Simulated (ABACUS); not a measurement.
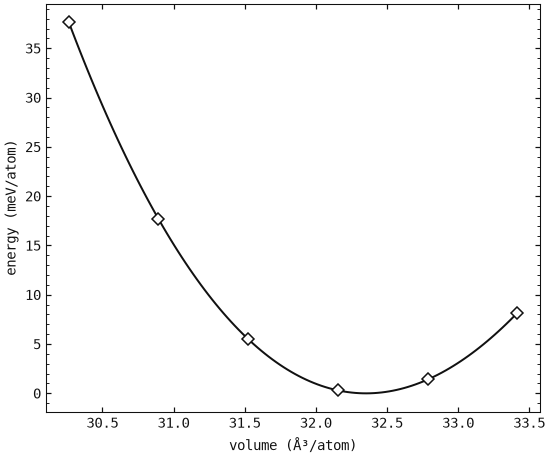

The plot gives the computed energy against volume for ThSb, space group Fm-3m (No. 225).

Structure:
```yaml
crystal:
  lattice:
    - [0.00000, 3.15900, 3.15900]
    - [3.15900, 0.00000, 3.15900]
    - [3.15900, 3.15900, 0.00000]
  atoms:
    - { symbol: Th, position: [0.00000, 0.00000, 0.00000] }
    - { symbol: Sb, position: [0.50000, 0.50000, 0.50000] }
```

Calculation (ABACUS 3.10.1): DFT in plane waves or numerical atomic orbitals with pseudopotentials, no spin polarisation; energies at scaled volumes of the given cell, shape and fractions fixed, counted from the fit's minimum, third-order Birch-Murnaghan fit. Level: PBE.

- k mesh: 7×7×7
- occupations: Fermi–Dirac
- smearing width: 0.05 eV
- potentials: PseudoDojo NC SR 0.4.1 PBE standard, unnamed-code NC actinides
- wave cutoff: 1102 eV
- density cutoff: 4408 eV
- program settings: basis pw

This calculation gives: equilibrium volume 32.35 Å³/atom and bulk modulus 79.3 GPa.

Now Sb is replaced by S on all its sites, which gives ThS in the same structure. The second calculation uses wave cutoff 952.399 eV and k mesh 8×8×8. Predict the effect.

The equilibrium volume falls from 32.35 to 23.39 Å³/atom (−28 %) and the bulk modulus rises from 79.3 to 118.3 GPa (+49 %).

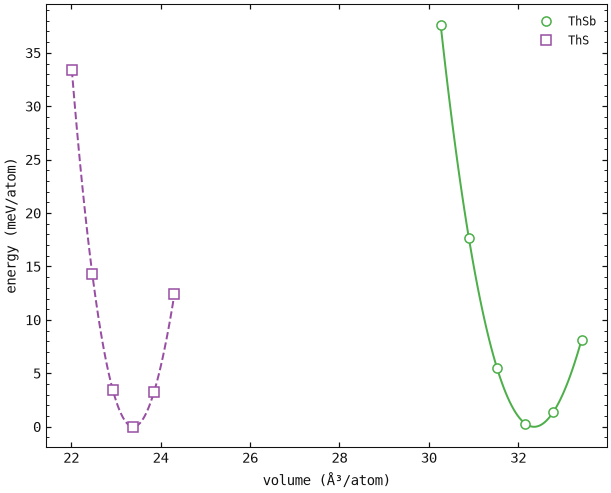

The two results together.

For both, limits of the calculation: spin-orbit coupling left out, heavy elements.

V0 and the bulk modulus come from third-order Birch–Murnaghan fits.

Timing: 14 timed runs behind this (PBE equation of state; inputs of 2 atoms) took 8.6 to 80 s of wall time each (median 12 s), on 4 MPI ranks of Intel Xeon 6975P-C (Granite Rapids) or Intel Xeon Platinum 8375C (Ice Lake). Launch command: `OMP_NUM_THREADS=1 mpirun -np 4 abacus > log`. The hosts were shared with other jobs, which can slow a run.
